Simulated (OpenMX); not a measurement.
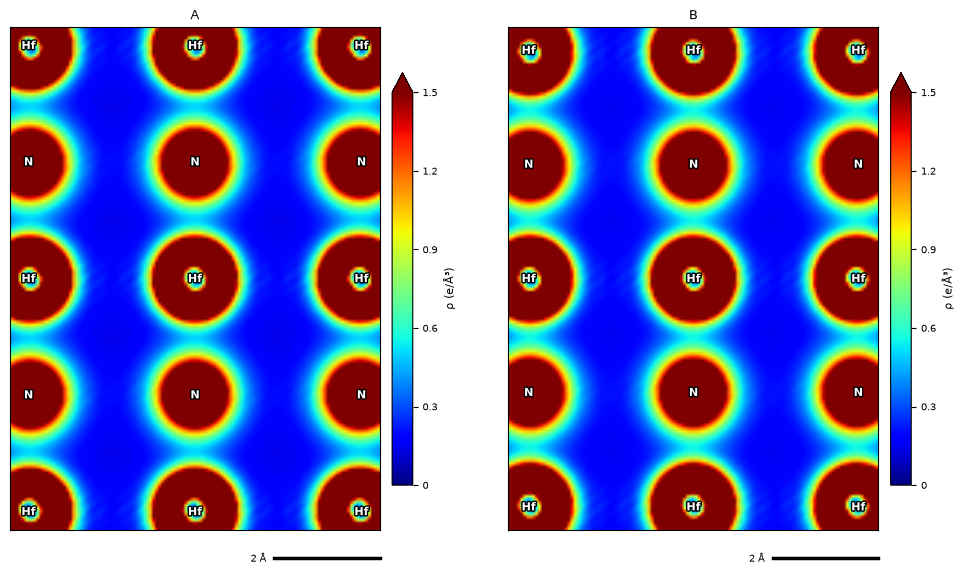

HfN. The valence charge density (pseudo) of two cells that differ in size and shape, on the (101̄) plane of each (indices in the axes of the calculation cell), at one length scale and on one colour scale: A has 11.0 Å³ an atom and B 10.6.

Space group I4/mmm.

Theory: OpenMX 3.8.5, Kohn-Sham DFT of a periodic cell, PBE, OpenMX 2013 PBE set.

In a pseudopotential calculation such maps are meaningful between the atoms, not at the nuclei.

The larger cell:

```
Hf N
1.0
     0.00000    2.21088    2.25600
     2.21088    0.00000    2.25600
     2.21088    2.21088    0.00000
Hf N
1 1
Direct
  0.00000 0.00000 0.00000
  0.50000 0.50000 0.50000
```

The smaller cell: a = 3.127 Å, b = 3.127 Å, c = 3.063 Å, α = 60.68°, β = 60.68°, γ = 58.64°.

What changes from the larger cell to the smaller?

From the larger cell to the smaller, the shortest Hf–N contact goes from 2.21 to 2.17 Å, and the density at its midpoint from 0.51 to 0.56 e/Å³; the pressure goes from 19 to 35 GPa.

Of two timed runs behind this (PBE band structure; inputs of 2 atoms), the shorter needed 1.7 min of wall time and the longer 1.8 min, on one thread of Arm Neoverse V2. Launch command: `openmx HfN.dat -nt 1 > HfN.std`. The hosts were shared, so the times are rough.
